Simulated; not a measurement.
```cif
data_structure
_symmetry_space_group_name_H-M 'P 1'
_symmetry_Int_Tables_number 1
_cell_length_a 11.8313
_cell_length_b 11.8767
_cell_length_c 11.8767
_cell_angle_alpha 62.666
_cell_angle_beta 60.126
_cell_angle_gamma 60.126
_cell_volume 1204.37
loop_
_atom_site_label
_atom_site_type_symbol
_atom_site_fract_x
_atom_site_fract_y
_atom_site_fract_z
_atom_site_occupancy
Sn1 Sn 0.92023 0.85417 0.52083 1
Sn2 Sn 0.18720 0.93942 0.93981 1
Sn3 Sn 0.69143 0.43519 0.43558 1
Sn4 Sn 0.43868 0.69054 0.68446 1
Sn5 Sn 0.18720 0.27314 0.60608 1
Sn6 Sn 0.94306 0.52304 0.85196 1
Sn7 Sn 0.69143 0.76892 0.10186 1
Sn8 Sn 0.19563 0.59810 0.26476 1
Sn9 Sn 0.43868 0.01780 0.35720 1
Sn10 Sn 0.68349 0.11024 0.77690 1
Sn11 Sn 0.44091 0.35417 0.02083 1
Sn12 Sn 0.94306 0.18530 0.18970 1
Sn13 Sn 0.81006 0.72648 0.39315 1
Sn14 Sn 0.05368 0.81870 0.82009 1
Sn15 Sn 0.56313 0.30737 0.31164 1
Sn16 Sn 0.31747 0.55491 0.55630 1
Sn17 Sn 0.05368 0.15343 0.48537 1
Sn18 Sn 0.80714 0.40097 0.73003 1
Sn19 Sn 0.56313 0.64497 0.97403 1
Sn20 Sn 0.06429 0.47525 0.14192 1
Sn21 Sn 0.31747 0.88963 0.22157 1
Sn22 Sn 0.55469 0.98185 0.64852 1
Sn23 Sn 0.30646 0.23308 0.89975 1
Sn24 Sn 0.80714 0.06336 0.06763 1
Sn25 Sn 0.17888 0.85417 0.52083 1
S1 S 0.41797 0.93366 0.92470 1
S2 S 0.90133 0.45030 0.44134 1
S3 S 0.65979 0.68173 0.69327 1
S4 S 0.41797 0.25803 0.60033 1
S5 S 0.16278 0.51448 0.86052 1
S6 S 0.90133 0.77467 0.11697 1
S7 S 0.40733 0.60681 0.27347 1
S8 S 0.65979 0.02661 0.34839 1
S9 S 0.91261 0.10153 0.76819 1
S10 S 0.65901 0.35417 0.02083 1
S11 S 0.16278 0.19385 0.18115 1
S12 S 0.58011 0.73517 0.40184 1
S13 S 0.84261 0.80575 0.81521 1
S14 S 0.33828 0.31913 0.31016 1
S15 S 0.08857 0.55979 0.56925 1
S16 S 0.84261 0.14854 0.47242 1
S17 S 0.59258 0.38920 0.73150 1
S18 S 0.33828 0.64350 0.98580 1
S19 S 0.83646 0.48409 0.15076 1
S20 S 0.08857 0.90258 0.22646 1
S21 S 0.34211 0.97316 0.63983 1
S22 S 0.09631 0.22424 0.89091 1
S23 S 0.59258 0.06484 0.05587 1
```

The calculation used DFT PBE, scalar-relativistic, plane waves, PAW.

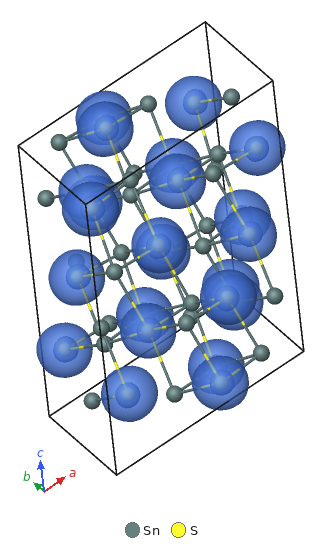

Sn₂₅S₂₃ (cell with a defect). Isosurface of the electron localisation function at 0.7 (blue), seen slightly off an axis. Only the valence region is drawn (cores and ρ < 0.01 e/Å³ removed). Sticks mark near contacts.

**Where are the electrons localised?**

At this value the surface marks out 23 regions wrapped around S (the valence shell of each), counted in one cell of 48 atoms. Any copies at cell faces, edges or corners count once.

Values along the shortest contacts:
Sn–S (2.58 Å): the ELF peaks at about 0.85 in the valence shell of S, 0.8 Å from its nucleus, and is about 0.55 at the midpoint. Sn–S (2.62 Å): the ELF peaks at about 0.85 in the valence shell of S, 0.9 Å from its nucleus, and is about 0.50 at the midpoint.

Time and hardware: the PBE relaxation behind this (48 atoms in its input) needed 4.6 min of wall time on 4 threads of Intel Xeon at 2.8 GHz (Skylake/Cascade Lake), with a peak memory of 6.8 GiB. Launch command: `dft run input.yaml --threads 4 --pin off --max-ram 10240MiB --backend cpu --events-out ev --progress --plain --runs-dir out`. The host was shared, and the program was a development build.
